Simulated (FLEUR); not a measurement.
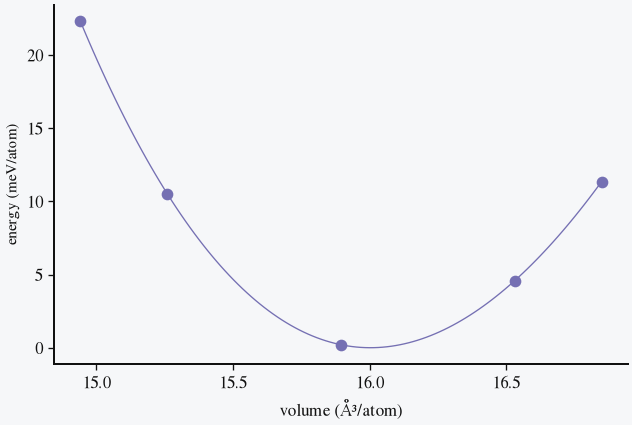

Plotted: energy against volume.

Calculation (FLEUR MaX-R8.1 (later development tree)): all-electron LAPW DFT, no spin polarisation; energies at scaled volumes of the given cell, shape and fractions fixed, counted from the fit's minimum, third-order Birch-Murnaghan fit. Level: r2SCAN.

> For which of these solids was it computed?
A. YN, Fm-3m (No. 225)
B. Al, P6_3/mmc (No. 194)
C. TiC, Fm-3m (No. 225)

B, Al: energy from 0.20 meV/atom to 22.32 meV/atom, V0 16 Å³/atom, B0 89.4 GPa. The others give: YN, energy from 1.08 meV/atom to 44.41 meV/atom, V0 14.68 Å³/atom, B0 171 GPa; TiC, energy from 0.07 meV/atom to 30.29 meV/atom, V0 10.13 Å³/atom, B0 262 GPa.

For Al, limits of the calculation: the atomic fractions, and in a volume scan the shape, are frozen while scaling, which makes layered, chain and framework solids too stiff.
